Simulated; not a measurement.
## What a change does: single-point calculation on Hf

System: Hf (3 atoms in the cell).
Method of run A: Kohn-Sham DFT of a periodic cell, r2SCAN, built-in PAW, no spin polarisation.

The structure derives from a Materials Project entry. Text and figures count atoms from 1; the logs count them from 0 in places.

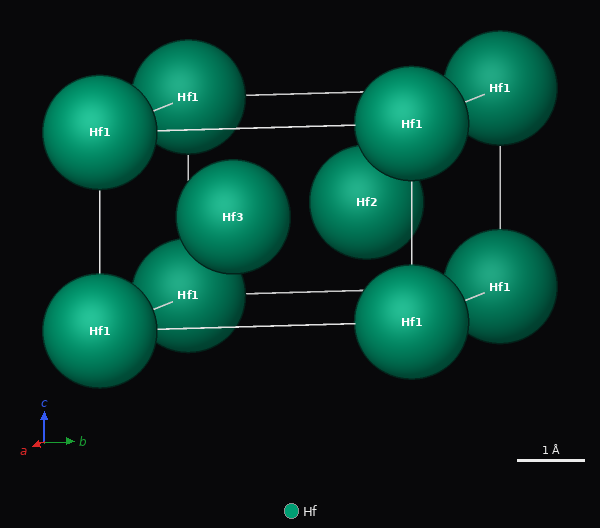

The input geometry (spheres-only view of the cell of the calculation, seen slightly off an axis; atoms are numbered from 1 in the order of the input).

**Input file, run A**
```yaml
crystal:
  lattice:
    - [4.8610290882, 0.0, 0.0]
    - [-2.4305145441, 4.2097746788, 0.0]
    - [0.0, 0.0, 3.0232302404]
  atoms:
    - { symbol: Hf, position: [0.0, 0.0, 0.0] }
    - { symbol: Hf, position: [0.3333333333, 0.6666666667, 0.5] }
    - { symbol: Hf, position: [0.6666666667, 0.3333333333, 0.5] }
hamiltonian:
  xc: r2scan
  pseudopotentials: { kind: paw }
kpoints:
  mp_grid: { grid: [6, 6, 9] }
scf:
  occupations: { method: fermi_dirac, width: 0.05 }
output:
  forces: true
  stress: true
  eigenvalues: true
```

Command:
```bash
dft run input.yaml --threads 2 --pin off --max-ram 5632MiB --backend cpu --events-out ev --progress --plain --runs-dir out
```

Hardware: 2 threads of Arm Neoverse V2, 24 GiB of memory available, shared host.

**Output, shortened to warnings, some set-up lines, iterations and results (run A)**
```
Basis set: ecut = 500 eV, 1553 PW (Γ), exchange–correlation on 144×144×96 points (64 copies of the dense FFT grid, shifted against one another)
Symmetry: 24 space group operations
k-points: 35 of 324
Initial density: superposition of atomic densities (neutral atoms: chi_scale 0, normalization atom), corrected by the library's trained network
[...]
SCF iter   1: F=—  HF=-47198.970561 eV  |F-HF|=—  |Δ(HF+E_count)|=         —  Δρ=1.31e-2  dr2=2.09e-1  dr2_τ=6.06e-2  ethr=1.77e-3  ⟨swp⟩=4.5  Hψ=4850  notcnv=0
SCF iter   2: F=—  HF=-47198.978418 eV  |F-HF|=—  |Δ(HF+E_count)|=   7.86e-3  Δρ=5.38e-3  dr2=1.96e-2  dr2_τ=6.47e-3  ethr=2.69e-4  ⟨swp⟩=2.0  Hψ=3102  notcnv=0  defer=59
SCF iter   3: F=—  HF=-47198.978782 eV  |F-HF|=—  |Δ(HF+E_count)|=   3.64e-4  Δρ=3.99e-3  dr2=1.07e-2  dr2_τ=5.31e-4  ethr=2.52e-5  ⟨swp⟩=2.1  Hψ=2177  notcnv=0  defer=59
SCF iter   4: F=—  HF=-47198.980070 eV  |F-HF|=—  |Δ(HF+E_count)|=   1.29e-3  Δρ=2.09e-3  dr2=2.34e-3  dr2_τ=1.63e-4  ethr=1.37e-5  ⟨swp⟩=2.2  Hψ=2087  notcnv=0  defer=59
SCF iter   5: F=—  HF=-47198.980560 eV  |F-HF|=—  |Δ(HF+E_count)|=   4.90e-4  Δρ=7.35e-4  dr2=4.61e-4  dr2_τ=4.59e-5  ethr=3.00e-6  ⟨swp⟩=2.7  Hψ=2958  notcnv=0  defer=59
SCF iter   6: F=—  HF=-47198.980396 eV  |F-HF|=—  |Δ(HF+E_count)|=   1.63e-4  Δρ=1.96e-4  dr2=2.73e-5  dr2_τ=1.75e-6  ethr=5.92e-7  ⟨swp⟩=2.0  Hψ=2958  notcnv=0  defer=59
SCF iter   7: F=—  HF=-47198.980399 eV  |F-HF|=—  |Δ(HF+E_count)|=   3.08e-6  Δρ=6.08e-5  dr2=4.07e-6  dr2_τ=4.65e-7  ethr=3.50e-8  ⟨swp⟩=2.0  Hψ=2962  notcnv=0  defer=59
SCF iter   8: F=—  HF=-47198.980399 eV  |F-HF|=—  |Δ(HF+E_count)|=   3.94e-7  Δρ=2.23e-5  dr2=4.26e-7  dr2_τ=3.33e-8  ethr=5.22e-9  ⟨swp⟩=2.0  Hψ=2962  notcnv=0  defer=59
SCF iter   9: F=-47198.980399 eV  HF=-47198.980399 eV  |F-HF|=4.27e-8  |Δ(HF+E_count)|=   6.68e-8  Δρ=7.57e-6  dr2=8.07e-8  dr2_τ=3.43e-9  ethr=1.28e-10  ⟨swp⟩=8.4  Hψ=6647  …
SCF 1 converged in 9 iterations: F = -47198.980399 eV  dr2 = 8.07e-8
SCF converged after 9 iterations
Free energy (F): -47198.980399 eV
Harris-Foulkes:  -47198.980399 eV  (|F-HF|=4.27e-8)
Internal energy: -47198.961063 eV  (E = F + TS)
E sigma→0 (E₀):  -47198.970731 eV
Entropy (-TS):   -0.019336 eV (-6.445 meV/atom)
Fermi energy:    21.487579 eV
--- Per-component energies (eV) ---
  E_band       = 211.172533
  E_kinetic    = 1283.189264
  E_local      = -14609.429660  (includes V_loc(G=0)·N_el)
  E_nonlocal   = -3745.108925
  E_hartree    = 6933.709974
  E_xc         = -853.588702
  E_vxc        = -885.133664  (∫ρ·V_xc dr)
  E_paw        = -20859.026678  (= ΣΔE_a)
  E_vpaw       = 4256.458587  (= ΣTr[D̂ρ^β])
  E_aug_tail   = -0.000003  (compensation charges beyond the density's cutoff)
  E_vtau       = 43.780524  (kinetic-family band-sum trace: ∫τ·v_τ [+ j·A + Jᵃ·Aᵃ] dr)
  E_ewald      = -15349.670898
  E_core_change = 0.964566  (= ΣΔE_core)
  E_smearing   = -0.019336  (= −TS)
  E_closure    = 0.000000  (closes the sum)
  Σ components = -47198.980399   (vs F -47198.980399, Δ=0.00e0)
--- Forces (eV/Å), atoms counted from 1 ---
  atom   1  Hf     0.00000000     0.00000000     0.00000000
  atom   2  Hf    -0.00000000     0.00000000     0.00000000
  atom   3  Hf    -0.00000000    -0.00000000     0.00000000
  max |Σ_I F_I| component: 5.55e-17 eV/Å
--- Stress (GPa, compression-positive) ---
        8.379500      -0.000000       0.000000
       -0.000000       8.379500       0.000000
        0.000000       0.000000       8.867963
  P = ⅓ Tr σ = 8.5423 GPa (85.423 kbar)
```

Run B used a changed input.

**The two runs side by side**

```csv
quantity,run A,run B
outcome,converged,converged
free energy per atom (eV),−15732.9935,−15476.8358
"energy per atom, smearing taken to zero (eV)",−15732.9902,−15476.8318
gap on the mesh (eV),0.00,0.00
pressure (GPa),8.54,0.10
largest force (eV/Å),0.000,0.000
SCF iterations,9,9
irreducible k-points,35,35
plane waves at Γ,1553,1193
wall time (shared host),6 s,2.8 s
```

What was changed in the input?

The change (lines with − go, lines with + come):
```diff
-  xc: r2scan
+  xc: lda
```

The total energies belong to different methods, so their difference says nothing on which is more stable or more accurate. The pressure goes from 8.54 to 0.10 GPa. The functional changes from r2SCAN to LDA. The number of SCF iterations is the same. The default cutoff goes from 500 to 420 eV with the change. The plane waves at Γ go from 1553 to 1193. On the same kind of shared host run B took about 0.46 times as long.

**Output, shortened to warnings, some set-up lines, iterations and results (run B)**
```
Basis set: ecut = 420 eV, 1193 PW (Γ)
Symmetry: 24 space group operations
k-points: 35 of 324
Initial density: superposition of atomic densities (neutral atoms: chi_scale 0, normalization atom), corrected by the library's trained network
[...]
SCF iter   1: F=—  HF=-46430.561501 eV  |F-HF|=—  |Δ(HF+E_count)|=         —  Δρ=1.38e-2  dr2=3.31e-1  ethr=1.77e-3  ⟨swp⟩=5.0  Hψ=4924  notcnv=0  defer=3
SCF iter   2: F=—  HF=-46430.515053 eV  |F-HF|=—  |Δ(HF+E_count)|=   4.64e-2  Δρ=5.29e-3  dr2=3.41e-2  ethr=4.24e-4  ⟨swp⟩=2.0  Hψ=2107  notcnv=0  defer=57
SCF iter   3: F=—  HF=-46430.508841 eV  |F-HF|=—  |Δ(HF+E_count)|=   6.21e-3  Δρ=1.86e-3  dr2=3.38e-3  ethr=4.37e-5  ⟨swp⟩=2.0  Hψ=2497  notcnv=0  defer=60
SCF iter   4: F=—  HF=-46430.507391 eV  |F-HF|=—  |Δ(HF+E_count)|=   1.45e-3  Δρ=1.09e-3  dr2=9.62e-4  ethr=4.34e-6  ⟨swp⟩=2.0  Hψ=2962  notcnv=0  defer=60
SCF iter   5: F=—  HF=-46430.507383 eV  |F-HF|=—  |Δ(HF+E_count)|=   8.42e-6  Δρ=2.96e-4  dr2=7.40e-5  ethr=1.23e-6  ⟨swp⟩=2.0  Hψ=2952  notcnv=0  defer=60
SCF iter   6: F=—  HF=-46430.507376 eV  |F-HF|=—  |Δ(HF+E_count)|=   6.75e-6  Δρ=1.18e-4  dr2=8.45e-6  ethr=9.49e-8  ⟨swp⟩=2.0  Hψ=2927  notcnv=0  defer=60
SCF iter   7: F=—  HF=-46430.507364 eV  |F-HF|=—  |Δ(HF+E_count)|=   1.17e-5  Δρ=6.36e-5  dr2=2.78e-6  ethr=1.08e-8  ⟨swp⟩=2.4  Hψ=2983  notcnv=0  defer=60
SCF iter   8: F=—  HF=-46430.507364 eV  |F-HF|=—  |Δ(HF+E_count)|=   9.11e-8  Δρ=2.59e-5  dr2=1.09e-6  ethr=3.56e-9  ⟨swp⟩=2.0  Hψ=2956  notcnv=0  defer=60
SCF iter   9: F=-46430.507364 eV  HF=-46430.507364 eV  |F-HF|=1.33e-8  |Δ(HF+E_count)|=   2.09e-7  Δρ=4.96e-6  dr2=2.23e-8  ethr=1.28e-10  ⟨swp⟩=8.8  Hψ=7902  notcnv=0
SCF 1 converged in 9 iterations: F = -46430.507364 eV  dr2 = 2.23e-8
SCF converged after 9 iterations
Free energy (F): -46430.507364 eV
Harris-Foulkes:  -46430.507364 eV  (|F-HF|=1.33e-8)
Internal energy: -46430.483545 eV  (E = F + TS)
E sigma→0 (E₀):  -46430.495455 eV
Entropy (-TS):   -0.023819 eV (-7.940 meV/atom)
Fermi energy:    21.197096 eV
--- Per-component energies (eV) ---
  E_band       = 230.809159
  E_kinetic    = 1283.869014
  E_local      = -14649.094218  (includes V_loc(G=0)·N_el)
  E_nonlocal   = -3697.581703
  E_hartree    = 6930.458920
  E_xc         = -896.071749
  E_vxc        = -804.006582  (∫ρ·V_xc dr)
  E_paw        = -20059.764635  (= ΣΔE_a)
  E_vpaw       = 4236.703447  (= ΣTr[D̂ρ^β])
  E_aug_tail   = -0.000004  (compensation charges beyond the density's cutoff)
  E_ewald      = -15349.670898
  E_core_change = 7.371728  (= ΣΔE_core)
  E_smearing   = -0.023819  (= −TS)
  E_closure    = -0.000000  (closes the sum)
  Σ components = -46430.507364   (vs F -46430.507364, Δ=0.00e0)
--- Forces (eV/Å), atoms counted from 1 ---
  atom   1  Hf     0.00000000    -0.00000000     0.00000000
  atom   2  Hf    -0.00000000     0.00000000     0.00000000
  atom   3  Hf    -0.00000000    -0.00000000     0.00000000
  max |Σ_I F_I| component: 7.40e-17 eV/Å
--- Stress (GPa, compression-positive) ---
       -0.270071      -0.000000       0.000000
       -0.000000      -0.270071       0.000000
        0.000000       0.000000       0.826782
  P = ⅓ Tr σ = 0.0955 GPa (0.955 kbar)
```

For both runs: Spin–orbit coupling is left out, which matters for Hf. For run A: The cell is under a pressure of 8.5 GPa at this level, so it is not at its volume of zero pressure.
